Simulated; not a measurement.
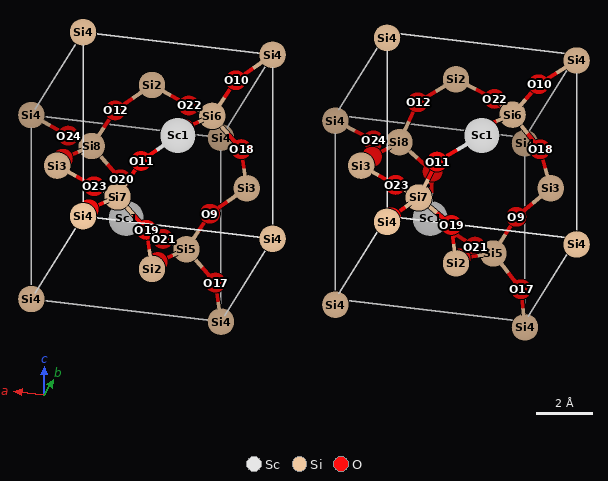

Two geometries of a defect cell of composition ScSi7O16, drawn at one scale. One is the start of a relaxation, the other its converged end. A ball-and-stick model of the cell of the calculation, seen from a free direction.

Computed with DFT PBEsol, scalar-relativistic, plane waves, PAW. Settings: plane-wave cutoff 420 eV; k-point mesh 2 × 2 × 2; occupations gaussian; smearing width 0.02 eV; mesh shifted by (0.5, 0.5, 0.5); collinear spin; atoms relaxed in a fixed cell; force threshold 0.03 eV/Å; at most 40 steps.

Which of the two is the end point?

The right one is the relaxed one. The largest moves, 0.44 Å, are those of O atoms. By element the largest moves are O 0.44 Å, Si 0.22 Å. Sc stays in place. The cell stays as it was. Some distances before and after: O–Sc 1.619 → 1.940 Å, O–Si 1.619 → 1.604 Å, O–Si 1.619 → 1.625 Å. Among the angles between lasting bonds that change: Sc–O–Si 145.5° → 127.1°, Si–O–Si 145.5° → 154.0°, Si–O–Si 145.5° → 138.6°. The energy falls by 6.749 eV per cell of the calculation in 6 geometry steps. The largest force component goes from 10 to 0.0097 eV/Å. The run took 14 s on 8 threads of Arm Neoverse V2, on a shared host, peak memory 0.71 GiB.

Limits of the set-up: the periodic images lie only 7.0 Å apart, so the values are limited by the cell's size.
